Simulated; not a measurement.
**Wannier-function calculation, with input and output: TiO$_{2}$**

System: TiO$_{2}$ (6 atoms in the cell).
Method: maximally localised Wannier functions of PBE bands, plane waves, PAW, no spin polarisation.

The structure derives from an entry of the Crystallography Open Database. The geometry comes from this level: r2SCAN. It belongs to a series of runs on one base structure; here: metal d and anion p, disentangled. Figures and captions count atoms from 1; the log counts them from 0 in places.

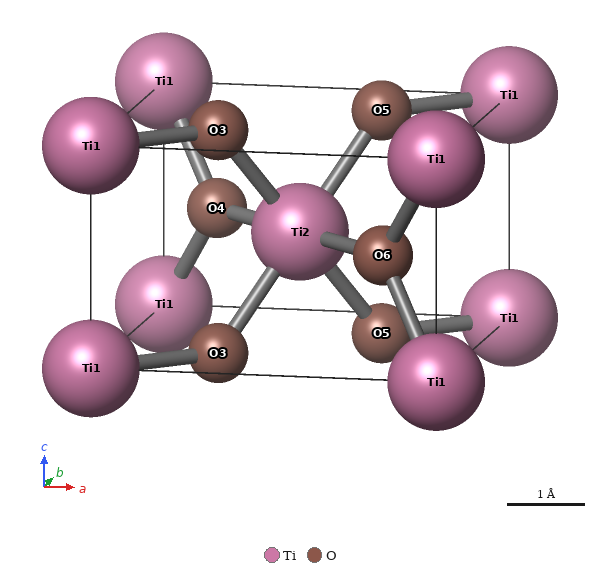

The structure (ball-and-stick view of the cell of the calculation, seen slightly off an axis; atoms are numbered from 1 in the order of the input). Near neighbours in the crystal (not all of them lie inside the picture): Ti has 6 O at 1.95 to 1.98 Å; O has 3 Ti at 1.95 to 1.98 Å.

## Input
```yaml
crystal:
  lattice:
    - [4.5968460591, 0.0, 0.0]
    - [0.0, 4.5968460591, 0.0]
    - [0.0, 0.0, 2.9535014566]
  atoms:
    - { symbol: Ti, position: [0.0, 0.0, 0.0] }
    - { symbol: Ti, position: [0.5, 0.5, 0.5] }
    - { symbol: O, position: [0.3046430035, 0.3046430035, 0.0] }
    - { symbol: O, position: [0.1953569965, 0.8046430035, 0.5] }
    - { symbol: O, position: [0.6953569965, 0.6953569965, 0.0] }
    - { symbol: O, position: [0.8046430035, 0.1953569965, 0.5] }
kpoints:
  mp_grid: { grid: [4, 4, 6] }
  band_path:
    path:
      - [[0.0, 0.0, 0.0], [0.0, 0.5, 0.0], [0.5, 0.5, 0.0], [0.0, 0.0, 0.0], [0.0, 0.0, 0.5], [0.0, 0.5, 0.5], [0.5, 0.5, 0.5], [0.0, 0.0, 0.5]]
      - [[0.0, 0.5, 0.0], [0.0, 0.5, 0.5]]
      - [[0.5, 0.5, 0.0], [0.5, 0.5, 0.5]]
    npoints: 10
hamiltonian:
  xc: pbe
scf:
  occupations: { method: fixed }
  n_extra_bands: 22
output:
  forces: false
  stress: false
  eigenvalues: true
  wannier:
    kmesh: [4, 4, 6]
    projections: [{ species: Ti, l: d, shell: 3 }, { species: O, l: p, shell: 2 }]
    minimise: true
    write_hr: true
    conv_tol: 1.0e-08
    max_iter: 3000
    disentanglement: { window: [-0.86, 20.02], frozen_window: [3.14, 12.02] }
  write_density: true
  write_potential: true
  elf: true
  volumetric_format: npy
```

## File wannier.win
```
! dft wannier90 interface
! projections by site (counted from 0) and shell: 0 3D, 1 3D, 2 2P, 3 2P, 4 2P, 5 2P
! states of the run's bands (counted from 1): 1-36
num_bands = 36
num_wann  = 22
num_iter  = 2000
conv_tol = 1e-8
conv_window = 5
dis_win_min = -0.86
dis_win_max = 20.02
dis_froz_min = 3.14
dis_froz_max = 12.02
dis_num_iter = 10000
guiding_centres = true
write_hr = true

begin unit_cell_cart
Ang
             4.5968460591                      0.0                      0.0
                      0.0             4.5968460591                      0.0
                      0.0                      0.0             2.9535014566
end unit_cell_cart

begin atoms_frac
Ti                       0.0                      0.0                      0.0
Ti                       0.5                      0.5                      0.5
O               0.3046430035             0.3046430035                      0.0
O               0.1953569965             0.8046430035                      0.5
O               0.6953569965             0.6953569965                      0.0
O               0.8046430035             0.1953569965                      0.5
end atoms_frac

mp_grid = 4 4 6
```

Launched with:
```bash
dft run input.yaml --threads 4 --pin off --max-ram 5529MiB --backend cpu --events-out ev --progress --plain --runs-dir out
```

## Log
```
scf.n_extra_bands = 22 over 24 filled bands (N_el = 48.0): the run solves 46 bands
Engine: dft, x86_64-unknown-linux-gnu
Pseudopotentials: kind: paw
Pseudopotential: Ti, paw, valence charge 12, recommended cutoff 420 eV (normal), Ti.paw
Pseudopotential: O, paw, valence charge 6, recommended cutoff 420 eV (normal), O.paw
Functional definition: PBE
  parameter kappa = 0.804
  parameter beta = 0.06672455060314922
  exchange = pbe_x(kappa = kappa, mu = beta*pi^2/3)
  correlation = pbe_c(beta = beta)
Crystal: 6 atoms, lattice volume = 62.410 Å³
Basis set: ecut = 420 eV, 1217 PW (Γ)
Bands: 46, of which v1, the nominal top of the filled ones, is band 24 counted from 1 (23 counted from 0)
Symmetry: 16 space group operations
Space group: P42/mnm (ITA 136), of the structure as read, at distance tolerance 4.0e-5 Å
k-points: 24 of 96
Non-local potential: Ti, projectors of the file, l = 0: 3, l = 1: 2, l = 2: 3, l = 3: 1
Non-local potential: O, projectors of the file, l = 0: 2, l = 1: 2, l = 2: 1
PAW form: soft (Blöchl's): semilocal exchange-correlation on the pseudo side does not see the compensation charge
PAW one-centre angular grid: Ti, 590 points (default); XC on 64 Gauss nodes
PAW one-centre angular grid: O, 110 points (default); XC on 64 Gauss nodes
Initial density: superposition of atomic densities (neutral atoms: chi_scale 0, normalization atom), corrected by the library's trained network
Initial wavefunctions: pseudopotential atomic-orbital guess
Functional: x = pbe(κ = 0.804, μ = 0.2195149727645171), c = pbe(β = 0.06672455060314922)
SCF iter   1: F=—  HF=-7277.279831 eV  |F-HF|=—  |Δ(HF+E_count)|=         —  Δρ=2.14e-3  dr2=1.71e-3  ethr=1.77e-3  ⟨swp⟩=4.0  Hψ=3835  notcnv=0  defer=434
preconditioner: auto → Resta (q_TF=auto, 2.611 Å⁻¹)  ε∞=3.4  [insulator: Δε(μ)=1.867 eV  Ē_g=17.270 eV  n_scr=18 (ndim 8)  ℏωp=26.6 eV  f_vac=0.018  ε∞_Penn≈3.4]
SCF iter   2: F=—  HF=-7277.280646 eV  |F-HF|=—  |Δ(HF+E_count)|=   8.15e-4  Δρ=1.41e-3  dr2=7.44e-4  ethr=3.55e-6  ⟨swp⟩=2.2  Hψ=1429  notcnv=0  defer=480
SCF iter   3: F=—  HF=-7277.280819 eV  |F-HF|=—  |Δ(HF+E_count)|=   1.73e-4  Δρ=6.87e-4  dr2=1.63e-4  ethr=1.55e-6  ⟨swp⟩=2.0  Hψ=1071  notcnv=0  defer=480
SCF iter   4: F=—  HF=-7277.280969 eV  |F-HF|=—  |Δ(HF+E_count)|=   1.50e-4  Δρ=3.10e-4  dr2=3.51e-5  ethr=3.40e-7  ⟨swp⟩=2.2  Hψ=987  notcnv=0  defer=373
SCF iter   5: F=—  HF=-7277.281005 eV  |F-HF|=—  |Δ(HF+E_count)|=   3.62e-5  Δρ=6.88e-5  dr2=1.88e-6  ethr=7.32e-8  ⟨swp⟩=2.2  Hψ=1090  notcnv=0  defer=369
SCF iter   6: F=-7277.281007 eV  HF=-7277.281007 eV  |F-HF|=2.42e-8  |Δ(HF+E_count)|=   1.91e-6  Δρ=7.95e-6  dr2=3.83e-8  ethr=2.08e-10  ⟨swp⟩=8.8  Hψ=6218  notcnv=0
SCF 1 converged in 6 iterations: F = -7277.281007 eV  dr2 = 3.83e-8
  greatest PAW one-centre occupation: 0.999 electrons in one spin orbital (limit 2), on the Ti atom at site 0 (counted from 0), in its partial waves of l = 0
```

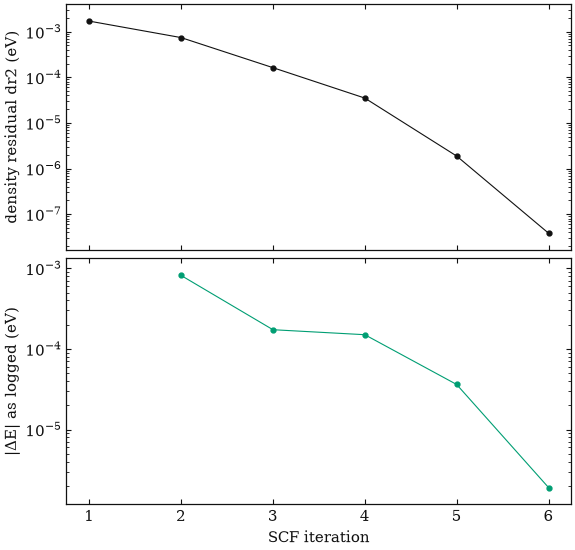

Convergence of the self-consistent field: density residual dr2 and size of the energy change against the SCF iteration. The residual falls at every step.

```
NSCF: frozen V_eff on 93 k-points
NSCF: frozen V_eff on 28 k-points
the Wannier pass solved 28 of the 96 points of its mesh, and has the states at the others by symmetry: states obtained by the crystal's operations at points that were solved too leave a residual of 3.87e-13 eV (read by the count's bands and the next), within 6.67e-6 eV
SCF converged after 6 iterations
Free energy (F): -7277.281007 eV
Harris-Foulkes:  -7277.281007 eV  (|F-HF|=2.42e-8)
Internal energy: -7277.281007 eV  (E = F + TS)
E sigma→0 (E₀):  -7277.281007 eV
Fermi energy:    9.136695 eV
--- Per-component energies (eV) ---
  E_band       = -390.800334
  E_kinetic    = 1247.419954
  E_local      = -3085.948259  (includes V_loc(G=0)·N_el)
  E_nonlocal   = 196.440643
  E_hartree    = 1175.618716
  E_xc         = -492.916801
  E_vxc        = -624.294642  (∫ρ·V_xc dr)
  E_paw        = -2721.982261  (= ΣΔE_a)
  E_vpaw       = -475.661592  (= ΣTr[D̂ρ^β])
  E_aug_tail   = 0.010095  (compensation charges beyond the density's cutoff)
  E_ewald      = -3595.923094
  E_smearing   = -0.000000  (= −TS)
  E_closure    = -0.000000  (closes the sum)
  Σ components = -7277.281007   (vs F -7277.281007, Δ=0.00e0)
--- Band table (eV; the first three rows and the last of 24) ---
  k-point 0: bands = ["-47.7171", "-47.7000", "-24.0381", "-24.0381", "-23.8713", "-23.8713", "-23.8297", "-23.7950", "-9.0696", "-7.9005", "-7.1579", "-7.1579", "3.3750", "3.7882", "4.2226", "5.3204", "5.3204", "6.5872", "6.5872", "7.1727", "8.4438", "8.6919", "8.6919", "9.1367", "11.0236", "11.3201", "11.5648", "11.6581", "11.6581", "13.5440", "13.7326", "15.7759", "15.7759", "16.7700", "17.0422", "20.8245", "20.8245", "23.6669", "24.8130", "25.6998", "27.3899", "28.5525", "28.5525", "28.6008", "30.5155", "32.1507"]
  k-point 1: bands = ["-47.7057", "-47.6908", "-24.0079", "-24.0079", "-23.9446", "-23.9160", "-23.8662", "-23.8662", "-8.7877", "-7.7452", "-7.2894", "-7.2894", "3.7665", "4.0809", "4.5410", "5.0867", "5.0867", "6.4243", "7.0634", "7.0634", "7.4518", "8.1709", "8.1709", "8.9788", "11.4158", "11.5429", "11.5934", "11.9871", "11.9871", "13.5096", "13.9247", "15.4267", "15.4267", "16.3488", "17.8713", "21.8558", "21.8558", "23.7384", "24.4670", "26.0586", "27.2846", "27.2973", "28.2059", "28.2059", "29.3541", "32.3766"]
  k-point 2: bands = ["-47.6818", "-47.6732", "-24.1666", "-24.1516", "-23.9411", "-23.9411", "-23.8618", "-23.8618", "-8.1435", "-7.5506", "-7.5506", "-7.5016", "4.5702", "4.6284", "5.1161", "5.1161", "5.3744", "5.4486", "6.0552", "7.1030", "7.1030", "7.5724", "7.5724", "8.1632", "11.5033", "11.8828", "12.3088", "12.5660", "12.5660", "12.9035", "14.4649", "15.1642", "15.1642", "15.3250", "19.6925", "23.2707", "23.7083", "23.7083", "24.0211", "25.6790", "26.8562", "27.1723", "27.2295", "27.2295", "27.8710", "30.7896"]
  k-point 23: bands = ["-47.6670", "-47.6670", "-24.2694", "-24.2694", "-23.8951", "-23.8951", "-23.8756", "-23.8756", "-7.7719", "-7.7719", "-7.4808", "-7.4808", "4.4229", "4.4229", "4.5815", "4.5815", "5.6127", "5.6127", "6.4053", "6.4053", "7.8574", "7.8574", "8.4666", "8.4666", "11.7499", "11.7499", "12.3678", "12.3678", "12.3833", "12.3833", "15.0731", "15.0731", "15.1739", "15.1739", "20.8364", "20.8364", "23.3407", "23.3407", "23.9040", "23.9040", "26.3542", "26.3542", "28.1462", "28.1462", "28.7394", "28.7394"]
Wannier search: line search 1 of at most 3000: gauge-dependent spread (as the search counts it) 0.2456530 Å², largest recent change 4.0e-1 Å² and fall left 6.3e-5 Å² against conv_tol 1.0e-8 Å², 0 stops escaped
```

## File rho_z.tsv
```
# z_ang	rho[e/angstrom^3]
# format = dft-planar-average/11
# lattice	4.596846059	0.000000000	0.000000000
# lattice	0.000000000	4.596846059	0.000000000
# lattice	0.000000000	0.000000000	2.953501457
# sites	6
# site	22	0.000000000	0.000000000	0.000000000
# site	22	2.298423030	2.298423030	1.476750728
# site	8	1.400396990	1.400396990	0.000000000
# site	8	0.898026039	3.698820020	1.476750728
# site	8	3.196449069	3.196449069	0.000000000
# site	8	3.698820020	0.898026039	1.476750728
0.000000	1.171965e0
0.147675	1.096442e0
0.295350	8.927740e-1
0.443025	6.394608e-1
0.590700	4.439993e-1
0.738375	3.737062e-1
0.886050	4.439993e-1
1.033726	6.394608e-1
1.181401	8.927740e-1
1.329076	1.096442e0
1.476751	1.171965e0
1.624426	1.096442e0
1.772101	8.927740e-1
1.919776	6.394608e-1
2.067451	4.439993e-1
2.215126	3.737062e-1
2.362801	4.439993e-1
2.510476	6.394608e-1
2.658151	8.927740e-1
2.805826	1.096442e0
```

## File v_z.tsv
```
# z_ang	v_es[eV]	v_tot[eV]
# format = dft-planar-average/11
# xc	pbe
# density_cutoff_ev	1680
# datasets	Ti=:simpson_from_first_knot:soft	O=:simpson_from_first_knot:soft
# lattice	4.596846059	0.000000000	0.000000000
# lattice	0.000000000	4.596846059	0.000000000
# lattice	0.000000000	0.000000000	2.953501457
# sites	6
# site	22	0.000000000	0.000000000	0.000000000
# site	22	2.298423030	2.298423030	1.476750728
# site	8	1.400396990	1.400396990	0.000000000
# site	8	0.898026039	3.698820020	1.476750728
# site	8	3.196449069	3.196449069	0.000000000
# site	8	3.698820020	0.898026039	1.476750728
0.000000	2.145828e0	-9.706665e0
0.147675	2.632105e0	-9.067697e0
0.295350	3.948247e0	-7.439620e0
0.443025	5.712580e0	-5.236663e0
0.590700	7.501026e0	-2.962912e0
0.738375	8.385456e0	-1.872558e0
0.886050	7.501026e0	-2.962912e0
1.033726	5.712580e0	-5.236663e0
1.181401	3.948247e0	-7.439620e0
1.329076	2.632105e0	-9.067697e0
1.476751	2.145828e0	-9.706665e0
1.624426	2.632105e0	-9.067697e0
1.772101	3.948247e0	-7.439620e0
1.919776	5.712580e0	-5.236663e0
2.067451	7.501026e0	-2.962912e0
2.215126	8.385456e0	-1.872558e0
2.362801	7.501026e0	-2.962912e0
2.510476	5.712580e0	-5.236663e0
2.658151	3.948247e0	-7.439620e0
2.805826	2.632105e0	-9.067697e0
```

## File wannier.spreads.toml
```
omega_i_ang2 = 15.028650952385725
omega_d_ang2 = 0.00029792177995647623
omega_od_ang2 = 0.24452605364251145
omega_total_ang2 = 15.273474927808193
least_projectability = 0.5672802435380379
b_vectors_match_mmn = true
n_iter = 20
converged = true
rejected_fitted_steps = 0
dis_converged = true
dis_n_iter = 56
dis_n_moved = 0
dis_level_miss = 0.0001604556262364054

[[wannier]]
r = [-0.0000000000401352482293879, 0.0000000000028046971285625125, 0.0000000000138015408464999]
spread = 0.6719538488849716

[[wannier]]
r = [2.298423029526947, 2.298423029611947, 1.4767507282979495]
spread = 0.6719538771651816

[[wannier]]
r = [0.9071850609453441, 3.7017837380698744, 1.4767507283075245]
spread = 0.6840962039474121

[[wannier]]
r = [3.6896609981391792, 0.8950623210234713, 1.476750728300383]
spread = 0.6840962039576901

[[wannier]]
r = [3.205608091221693, 3.193485351294017, 0.000000000018732185479748972]
spread = 0.6840962044970915

[[wannier]]
r = [1.3912379678885474, 1.4033607077818666, -0.0000000000020672288648082483]
spread = 0.6840962045111776

[[wannier]]
r = [3.1934853567645476, 3.2056080968327376, -0.000000000004039862597373262]
spread = 0.6840962078489667

[[wannier]]
r = [1.4033607023424584, 1.391237962281886, -0.00000000000812271081012707]
spread = 0.6840962078517272

[[wannier]]
r = [0.8950623279323622, 3.689660991032691, 1.4767507283065966]
spread = 0.6840962084175821

[[wannier]]
r = [3.701783731172983, 0.9071850680818867, 1.476750728307323]
spread = 0.6840962084278139

[[wannier]]
r = [3.195633565394156, 3.1956335654727868, 0.000000000002668684971800921]
spread = 0.6964111459406936

[[wannier]]
r = [1.4012124937155106, 1.4012124936205197, -0.000000000003945799558336738]
spread = 0.6964111459623523

[[wannier]]
r = [0.8972105357857908, 3.6996355233146105, 1.4767507283047583]
spread = 0.6964111461686748

[[wannier]]
r = [3.6996355232980935, 0.8972105357866698, 1.4767507283083248]
spread = 0.6964111461826299

[[wannier]]
r = [2.298423029550012, 2.2984230295850283, 1.4767507283154793]
spread = 0.707158175279563

[[wannier]]
r = [0.0000000000023629037093732755, 0.000000000015888541127152492, -0.00000000001382751353437964]
spread = 0.7071581871277244

[[wannier]]
r = [2.298423029567064, 2.298423029542399, 1.4767507282808734]
spread = 0.7071582169831778

[[wannier]]
r = [-0.00000000000021976576803547285, -0.000000000000882773811872108, 0.000000000007775299030773327]
spread = 0.7071582325152346

[[wannier]]
r = [2.298423029561403, 2.298423029548781, 1.4767507283001504]
spread = 0.7106300387463307

[[wannier]]
r = [0.000000000025123423523986824, 0.000000000010341414533168268, 0.000000000029427902904145826]
spread = 0.7106300389043844

[[wannier]]
r = [-0.0000000000191280330715224, -0.000000000006757401350354539, 0.000000000024521428469628775]
spread = 0.710630039081337

[[wannier]]
r = [2.298423029549232, 2.2984230295336054, 1.4767507282921866]
spread = 0.7106300394060376

[[curvature_check]]
after_line_search = 8
omega_tilde_before_ang2 = 0.24540912668685588
krylov_steps = 29
lowest_ritz_value_ang2 = -0.000997650099907574
residual_ang2 = 2.8763807824724353e-13
settled = true
first_negative_step = 4
curvature_along_ang2 = -0.0009976195698382343
angle_rad = 0.6235185822559763
omega_tilde_after_ang2 = 0.24506971658054544
outcome = "escaped"

[[curvature_check]]
after_line_search = 20
omega_tilde_before_ang2 = 0.24482397542246792
krylov_steps = 29
lowest_ritz_value_ang2 = 0.0011321692437440264
residual_ang2 = 2.6787754209134554e-12
settled = true
outcome = "no-negative-curvature"
```

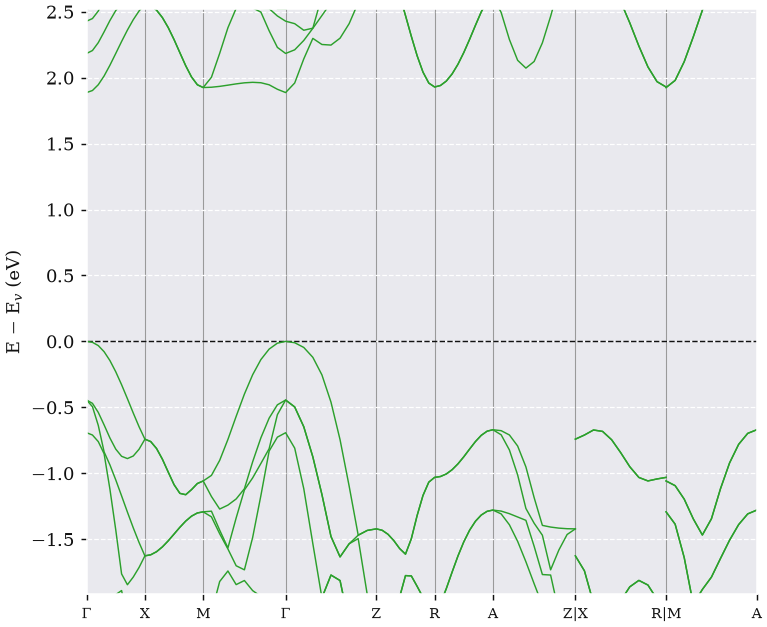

Band structure along Γ–X–M–Γ–Z–R–A–Z|X–R|M–A, with energies from the valence-band top. There is a gap of 1.89 eV on this path, direct, at Γ.

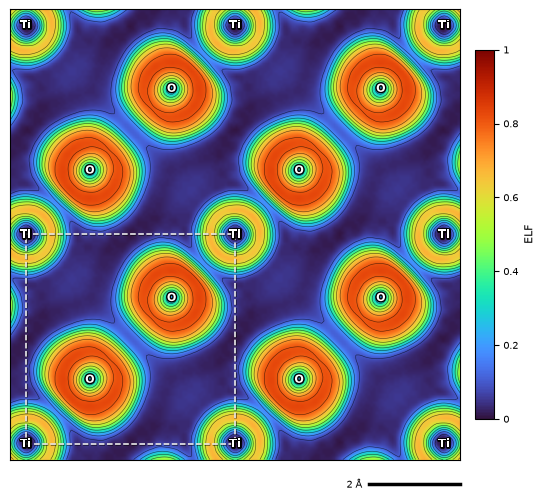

ELF on the (001) plane of the conventional cell. Atoms in the plane: Ti and O. The strong features right at Ti lie inside the PAW spheres (semicore, d or f shells) and say nothing about bonding. The plotted fields are those of the smooth pseudo-waves, so they aren't physical inside the PAW spheres.

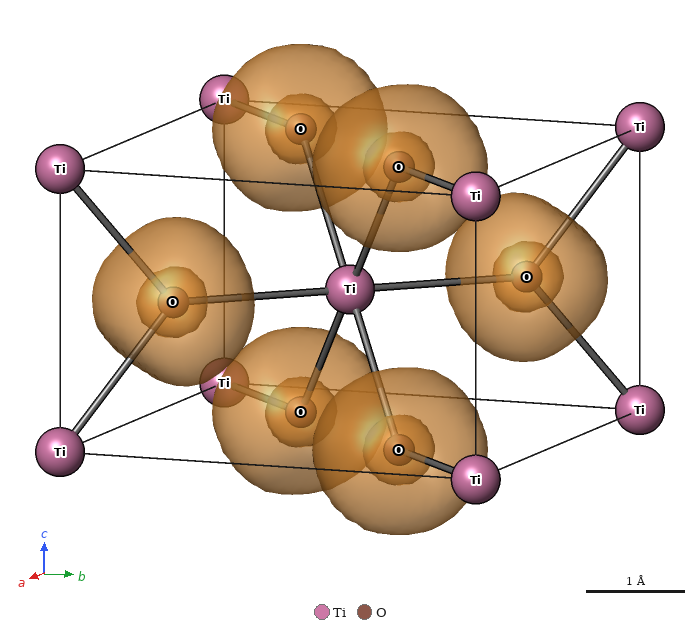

Isosurface of the ELF at 0.7 (orange), seen slightly off an axis. Only the valence region is drawn (cores and ρ < 0.01 e/Å³ removed). Sticks mark near contacts. The outline is the cell set on symmetry axes. Values along some short contacts: Ti–O (1.95 Å): the ELF is about 0.20 at the midpoint.

## Results in brief

```json
{"quantity": "outcome", "value": "converged"}
{"quantity": "space group (tolerance 0.01 Å)", "value": "P4₂/mnm (136)"}
{"quantity": "electrons treated", "value": "48"}
{"quantity": "free energy", "value": "−7277.2810 eV"}
{"quantity": "total spread of the Wannier functions", "value": "15.273 Å²"}
{"quantity": "Fermi energy", "value": "9.137 eV"}
{"quantity": "gap on the k-point mesh", "value": "1.89 eV"}
{"quantity": "hardware", "value": "4 threads of Intel Xeon @ 2.90GHz (Ice Lake), 64 GiB of memory available, shared host"}
{"quantity": "wall time", "value": "4.9 s (CPU time 14 s)"}
{"quantity": "peak memory", "value": "0.47 GiB"}
```
